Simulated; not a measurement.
# Geometry relaxation of InGaN$_{2}$

System: InGaN$_{2}$ (4 atoms in the cell).
Method: DFT, PBEsol, plane waves, PAW.

The structure derives from a Materials Project entry.

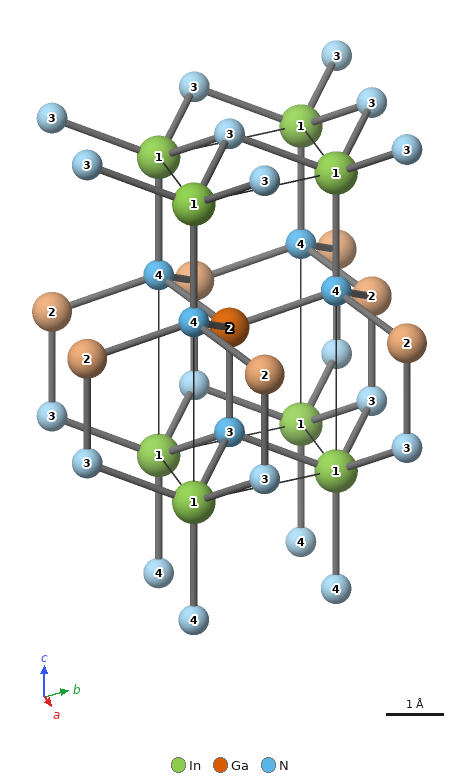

Fig. 1: The structure as given in the input (ball-and-stick view of the cell of the calculation, seen slightly off an axis; neighbours outside the cell are drawn fainter; atoms are numbered from 1 in the order of the input). An atom can appear more than once, as a periodic image. Near neighbours in the periodic cell (some may lie outside the picture): In has 4 N at 2.10 to 2.17 Å; Ga has 4 N at 1.92 to 2.02 Å; N has 1 Ga at 1.92 Å and 3 In at 2.10 Å; N has 3 Ga at 2.02 Å and 1 In at 2.17 Å.

Input file:
```yaml
crystal:
  lattice:
    - [3.353555811, 0.0, 0.0]
    - [-1.6767779055, 2.9042645253, 0.0]
    - [0.0, 0.0, 5.4997131304]
  atoms:
    - { symbol: In, position: [0.0, 0.0, 0.9971100056], spin: 2.0 }
    - { symbol: Ga, position: [0.6666666667, 0.3333333333, 0.4959163608], spin: 1.0 }
    - { symbol: "N", position: [0.6666666667, 0.3333333333, 0.1460088824], spin: 1.0 }
    - { symbol: "N", position: [0.0, 0.0, 0.6025637512], spin: 3.0 }
basis:
  ecutwfc: 420
kpoints:
  mp_grid: { grid: [12, 12, 6] }
hamiltonian:
  xc: pbesol
scf:
  occupations: { method: fixed }
output:
  forces: true
  eigenvalues: true
  stress: true
relax:
  adjacent_minimum: "off"
  f_tol: 0.001
  max_steps: 60
  cell: { stress_tol: 0.02, p_target: 7.0 }
  max_displacement: 0.5
magnetization:
  spin_polarized: true
```

Hardware: 1 thread of Intel Xeon @ 2.90GHz (Ice Lake), 192 GiB of memory available, shared host.

Run as:
```bash
dft run input.yaml --threads 1 --pin off --max-ram 3072MiB --backend cpu --events-out ev --progress --plain --runs-dir out
```

The program's output:
```
Error: inconsistent input (scf.occupations.method, magnetization): a σ = 0 step fill (method: fixed, or a smearing width below the step floor) with no hard lock on the total moment puts the same N_el/2 bands in each spin channel, which gives a total moment of zero, but the starting moments sum to +7.0000 μB; make the starting moments (crystal.atoms[].spin / magnetization.per_species / magnetization.initial_magnetization) sum to zero, or set magnetization.spin_locking.lock_magnetization: hard with an even integer magnetization.initial_magnetization, or use a smearing method with a finite width, such as fermi_dirac
```

What the run reported:

| quantity | value |
| --- | --- |
| outcome | refused by the program |
| space group (tolerance 0.01 Å) | P3m1 (156) |

Settings noted for this run: relax.max_displacement set to 0.5; magnetization set to {"spin_polarized": true}. The program refused the input: “inconsistent input (scf.occupations.method, magnetization): a σ = 0 step fill (method: fixed, or a smearing width below the step floor) with no hard lock on the total moment puts the same N_el/2 bands in each spin channel, which gives a total moment of zero, but the starting moments sum to +7.0000 μB …”
